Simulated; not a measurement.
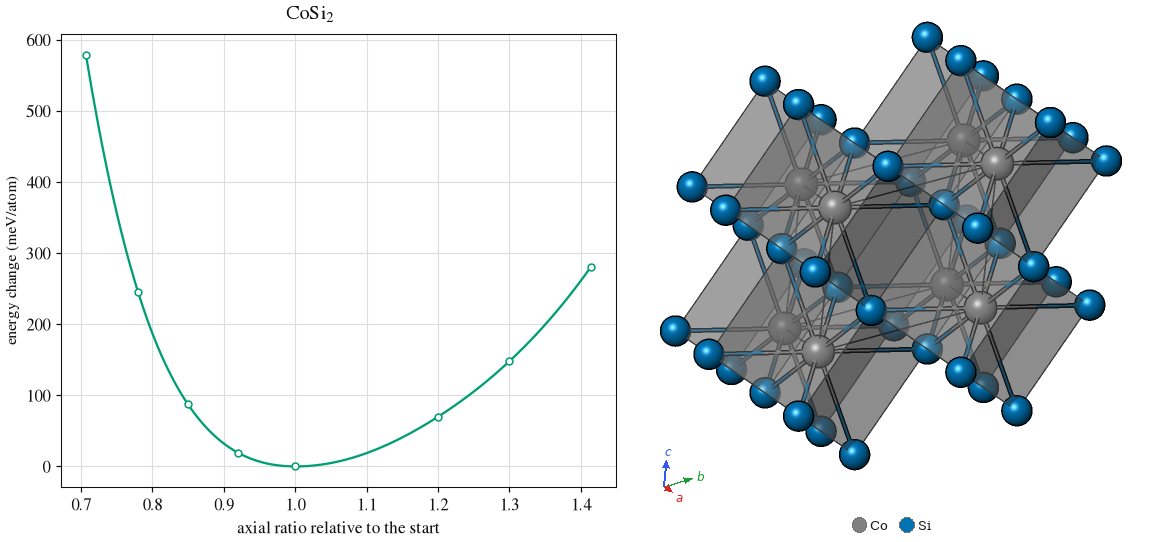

Calculation: deformation of a crystal at fixed volume, lengths along the axis scaled against those across it, fractional coordinates fixed, by plane-wave density functional theory with PAW datasets, free energies less that of the undisturbed cell; scalar-relativistic. Level: PBE, no spin polarisation.

- wave cutoff: 420 eV
- k mesh: 18×18×18
- occupations: Gaussian
- smearing width: 0.15 eV
- k shift: (0, 0, 0) (mesh steps)
- start: relaxed
- path: tetragonal
- axis direction: (0, 0, 1) (Cartesian unit vector)

Starting cell:
```yaml
crystal:
  lattice:
    - [0.00000, 2.67994, 2.67994]
    - [2.67994, 0.00000, 2.67994]
    - [2.67994, 2.67994, 0.00000]
  atoms:
    - { symbol: Co, position: [0.00000, 0.00000, 0.00000] }
    - { symbol: Si, position: [0.25000, 0.25000, 0.25000] }
    - { symbol: Si, position: [0.75000, 0.75000, 0.75000] }
```

**Figure.** Energy change against relative axial ratio for CoSi₂, space group Fm-3m (No. 225). The cell is drawn beside the plot.

The energy change is 579 meV/atom at relative axial ratio 0.707 and 280 meV/atom at 1.414; the lowest computed point is at relative axial ratio 1.000 (0 meV/atom).

Caveats: no spin polarisation, a magnetic state may lie lower.

Cost: 8 of the runs behind this (PBE single point; inputs of 3 atoms) took 5.8 to 14 s of wall time each (median 14 s), on one thread of AMD EPYC 7R43 (Zen 3). Launch command: `dft run input.yaml --threads 1 --pin off --max-ram 2560MiB --backend cpu --events-out ev --progress --plain --runs-dir out`. The hosts were shared, so the times are rough. The program was a development build.
